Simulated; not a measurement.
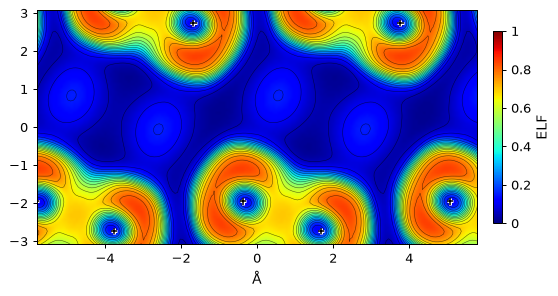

The electron localisation function on a plane through atoms (crosses mark nuclei in the plane).

Level of theory: DFT PBE+D3(BJ), scalar-relativistic, plane waves, PAW.

Candidates:
A. SbAs, a = 4.38 Å, b = 4.07 Å, c = 5.83 Å, α = 90.00°, β = 94.36°, γ = 90.00°. Space group P2₁/m.
B. Se, a = 5.44 Å, b = 6.41 Å, c = 5.85 Å, α = 107.73°, β = 100.33°, γ = 121.47°. Space group R-3m.

### Which system is this?

Candidate B: Se on the (001) plane of the calculation cell, which holds Se. Se–Se (2.18 Å): the ELF peaks at about 0.70 between the atoms.

Cost: of two timed runs behind this (PBE+D3(BJ) cell relaxation), the shorter needed 2.5 min of wall time and the longer 11 min, on one thread of AMD EPYC 7R43 (Zen 3) or Intel Xeon 6975P-C (Granite Rapids). Shared hosts; development build.
